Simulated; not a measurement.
Consider YAu (slab).

```cif
data_structure
_symmetry_space_group_name_H-M 'P 1'
_symmetry_Int_Tables_number 1
_cell_length_a 3.6045
_cell_length_b 5.0975
_cell_length_c 22.0975
_cell_angle_alpha 90.000
_cell_angle_beta 90.000
_cell_angle_gamma 90.000
_cell_volume 406.02
loop_
_atom_site_label
_atom_site_type_symbol
_atom_site_fract_x
_atom_site_fract_y
_atom_site_fract_z
_atom_site_occupancy
Y1 Y 0.50000 0.00000 0.38466 1
Au1 Au 0.00000 0.50000 0.38466 1
Y2 Y 0.50000 0.50000 0.49439 1
Au2 Au 0.00000 0.00000 0.49815 1
Y3 Y 0.50000 0.00000 0.61127 1
Au3 Au 0.00000 0.50000 0.60135 1
```

These are results of an electronic-structure code, DFT PBE, scalar-relativistic, plane waves, PAW, not measurements.

### What can the converged valence pseudo-density and electron localisation function tell about the bonding?

Y–Au (3.12 Å): ρ at the midpoint is about 0.19 e/Å³; the ELF is about 0.25 at the midpoint (no shared electron pair shows on this line).

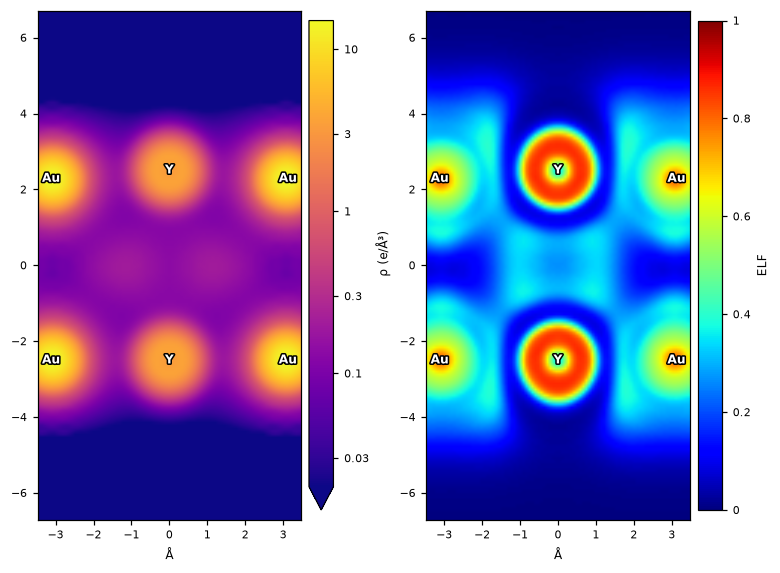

Computed valence pseudo-density and electron localisation function on the (110) plane of the calculation cell, a cut from vacuum to vacuum, in this order. 

The density is the valence pseudo-density of a PAW calculation; it isn't the true density close to the nuclei.

Time and hardware: the PBE relaxation behind this (6 atoms in its input) took 2.9 min of wall time on one thread (processor not recorded). Command: `dft run input.yaml --threads 1 --pin off --max-ram 3072MiB --backend cpu --events-out ev --progress --plain --runs-dir out`. The program was a development build.
